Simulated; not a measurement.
Consider Cu.

The calculation's input:

```
crystal:
  lattice:
    - [0.0, 1.7703736322, 1.7703736322]
    - [1.7703736322, 0.0, 1.7703736322]
    - [1.7703736322, 1.7703736322, 0.0]
  atoms:
    - { symbol: Cu, position: [0.0, 0.0, 0.0] }
basis:
  ecutwfc: 500
kpoints:
  mp_grid: { grid: [20, 20, 20] }
hamiltonian:
  xc: r2scan
scf:
  occupations: { method: gaussian, width: 0.1 }
output:
  forces: true
  stress: true
  eigenvalues: true
  write_density: true
  write_potential: true
  elf: true
  volumetric_format: npy
```

Launched as:

```sh
dft run input.yaml --threads 1 --pin off --max-ram 2560MiB --backend cpu --events-out ev --progress --plain --runs-dir out
```

Below, planes, directions and counts refer to the conventional cell (a = 3.54 Å, b = 3.54 Å, c = 3.54 Å, α = 90.00°, β = 90.00°, γ = 90.00°).

Space group Fm-3m; changed on purpose from its base cell (volume × 0.97); computed pressure about 5 GPa in this cell; computed without spin polarisation.

The calculation used DFT r2SCAN, scalar-relativistic, plane waves, PAW.

What will maps of the valence pseudo-density and electron localisation function show?

Cu–Cu (2.50 Å): ρ at the midpoint is about 0.29 e/Å³; the ELF is about 0.20 at the midpoint; no localised pair shows between them.

Does the calculation make it a metal, or give it a gap?

It has no gap at the Fermi level at this level of theory.

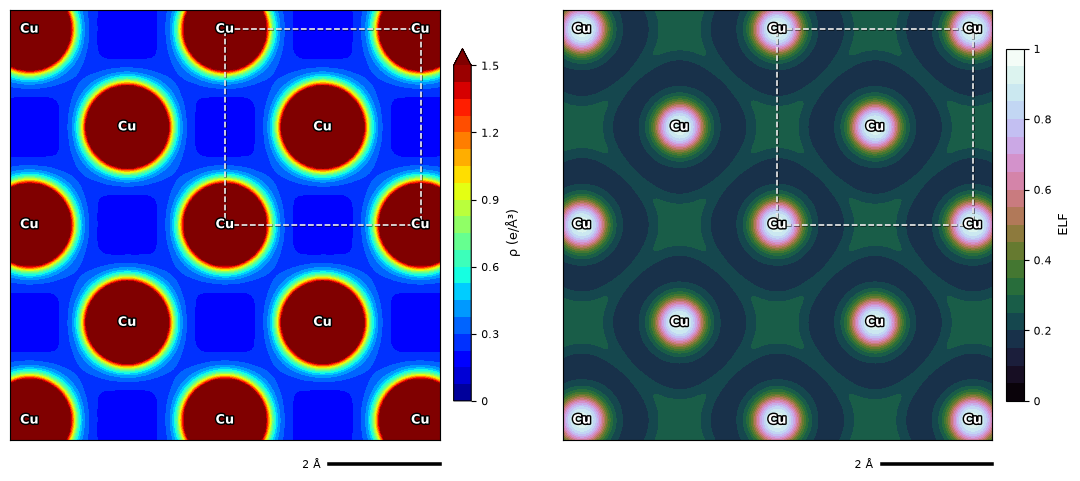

Computed valence pseudo-density and electron localisation function on the (010) plane of the conventional cell, in this order. 

The density is the valence pseudo-density of a PAW calculation; it isn't the true density close to the nuclei.

A run of the r2SCAN single point behind this needed 7.3 s of wall time on one thread of Arm Neoverse V1, with a peak memory of 0.35 GiB. The host was shared, so the time is rough. The program was a development build.
